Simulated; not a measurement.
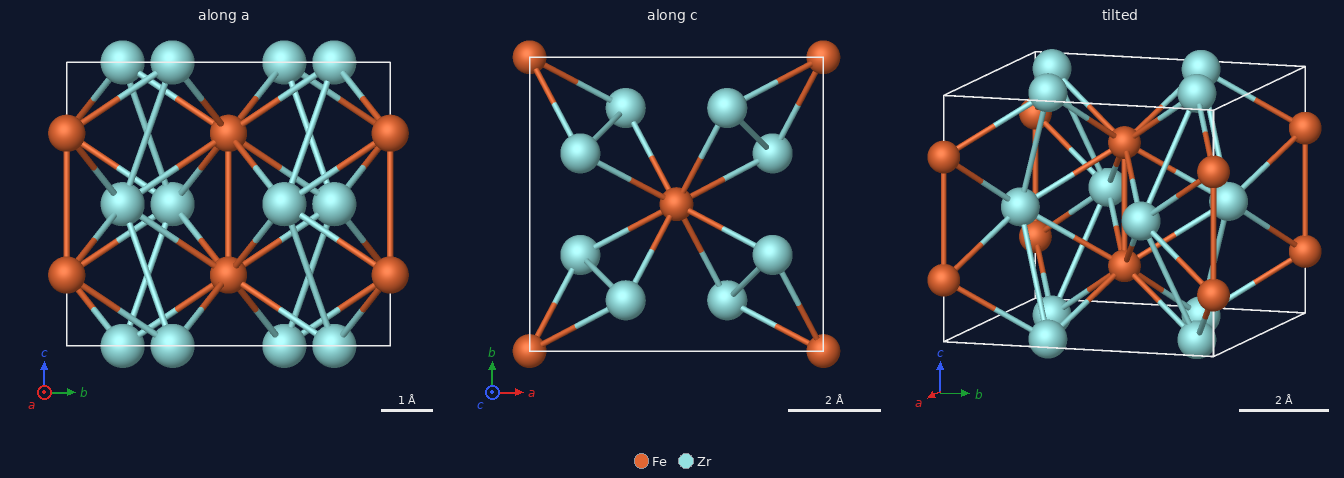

The figure gives a ball-and-stick picture of the atoms, viewed along the a axis, along the c axis and slightly off an axis. Thin lines show the conventional unit cell, with boundary atoms drawn in all their periodic places.

Treated as bonds: Fe–Fe up to 3.16 Å, Fe–Zr up to 3.10 Å, Zr–Zr up to 3.17 Å (cut-off distances).

Q: Which compound is drawn?

A: Zr2Fe. The cell holds 8 Zr, 4 Fe, counting shared atoms by their share.

Q: Lattice type?

A: Body-centred tetragonal.

Q: Which space group does it belong to?

A: I4/mcm (No. 140), with Fe on 4a and Zr on 8h.

What is drawn is a structure as deposited in the Crystallography Open Database, scaled to 102.7 % of the listed volume; it hasn't been relaxed. An electronic-structure calculation with the program was run on it.

At this level of theory the cell isn't at rest (stretched, at -7 GPa), so its distances can differ from those at equilibrium, the more so the softer the solid.

The run behind this (6 atoms in its input) took 98 s on one thread of Intel Xeon Platinum 8488C (Sapphire Rapids), with a peak memory of 0.91 GiB. The host was shared with other jobs. The program was a development build.
